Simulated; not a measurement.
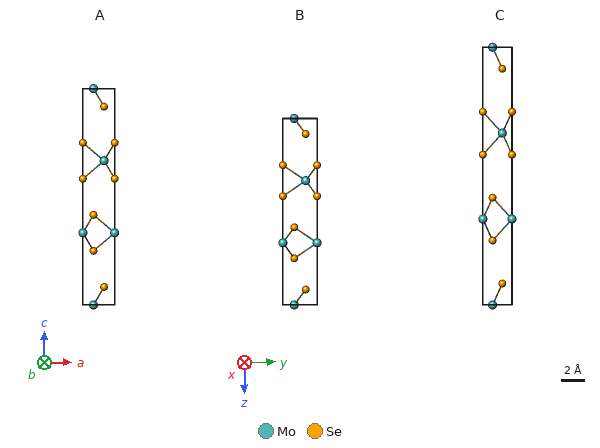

Solid MoSe2 (R3m): the ratio of the cell's length along z to its lengths across, counted as 1 for the reference, is changed at fixed volume (a c/a path), with the atoms kept at their fractional coordinates. x, y and z are the Cartesian axes of the input. Style: ball-and-stick. Shown: the conventional cell (3 times the calculation's cell), along the b axis. Lengths and directions refer to the drawn axes.

The calculation used DFT PBE+D3(BJ), scalar-relativistic, plane waves, PAW. Set-up: plane-wave cutoff 420 eV; k-point mesh 12 × 12 × 12; occupations gaussian; smearing width 0.05 eV; no spin polarisation. Energies (free energies at the smearing named) are counted from the cell as listed in its source, which wasn't relaxed.

### Rank the frames from lowest to highest energy.

Lowest first: A (the relative ratio 1.00, 0 meV/atom), C (the relative ratio 1.30, 318 meV/atom), B (the relative ratio 0.80, 332 meV/atom). Over the whole scan: the lowest computed point lies at the relative ratio 1.05 (−7 meV/atom). The unrelaxed reference is under a pressure of 3.9 GPa. The distortion keeps the space group R3m. At the relative ratio 1.30 the cell of the drawing goes a 3.292 → 3.016 Å, b 3.292 → 3.016 Å, c 19.392 → 23.099 Å. The band gap on the mesh, 0.87 eV in the reference, closes at 0.80, 0.85, 0.92, 1.30.

Run times: 9 of the runs behind this (PBE+D3(BJ) single point; inputs of 3 atoms) needed 3.6 to 6.3 s of wall time each (median 3.9 s), on 4 threads of Intel Xeon 6975P-C (Granite Rapids). Launch command: `dft run input.yaml --threads 4 --pin off --max-ram 9216MiB --backend cpu --events-out ev --progress --plain --runs-dir out`. The hosts were shared, and the program was a development build.
